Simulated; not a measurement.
System: In₃GaN₄, space group P3m1 (No. 156).

The given structure:
```
CELL_PARAMETERS angstrom
3.49063 0.00000 0.00000
-1.74531 3.02297 0.00000
0.00000 0.00000 11.36560
ATOMIC_POSITIONS crystal
In 0.00000 0.00000 0.74952
In 0.33333 0.66667 0.00877
In 0.33333 0.66667 0.49010
Ga 0.00000 0.00000 0.24660
N 0.00000 0.00000 0.07483
N 0.00000 0.00000 0.55777
N 0.33333 0.66667 0.29625
N 0.33333 0.66667 0.81697
```

Calculation: all atoms of one element of a crystal moved along a line, all else fixed, by plane-wave density functional theory with PAW datasets, free energies less that of the undisturbed cell; scalar-relativistic. Level: PBE, no spin polarisation.

| setting | value |
| --- | --- |
| wave cutoff | 420 eV |
| k mesh | 12×12×4 |
| occupations | Gaussian |
| smearing width | 0.15 eV |
| k shift | (0, 0, 0) (mesh steps) |
| start | relaxed |
| moved element | In |
| direction | (−0.8094, −0.4673, 0.3555) (Cartesian unit vector) |

Predict the energy change against displacement. The displacement takes the values −0.500, −0.250, 0.000, 0.125, 0.375, 0.500 Å.

The energy rises on both sides of the starting structure, which is therefore the lowest of these points. The energy change is 3.35 eV/cell at displacement −0.500 Å and 5.03 eV/cell at 0.500 Å; the lowest computed point is at displacement 0.000 Å (0.00 eV/cell), and no other minimum shows among the points.

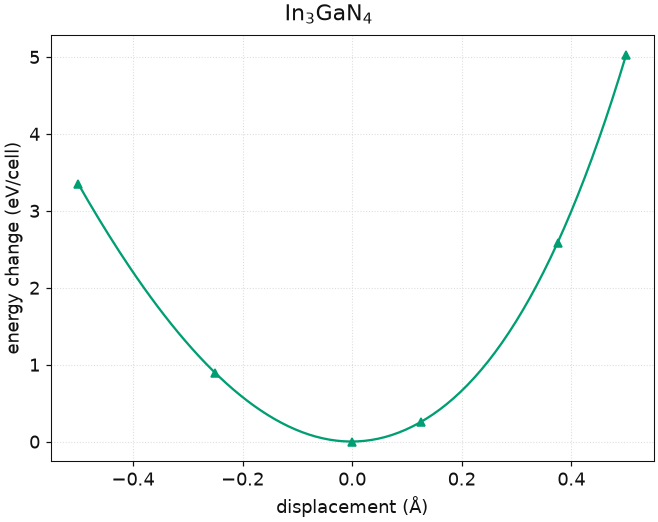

Run times: 6 of the runs behind this (PBE single point; inputs of 8 atoms) took 19 to 42 s of wall time each (median 35 s), on 2 threads of Intel Xeon Platinum 8259CL (Skylake/Cascade Lake). Launch command: `dft run input.yaml --threads 2 --pin off --max-ram 5120MiB --backend cpu --events-out ev --progress --plain --runs-dir out`. The hosts were shared, so the times are rough. The program was a development build.
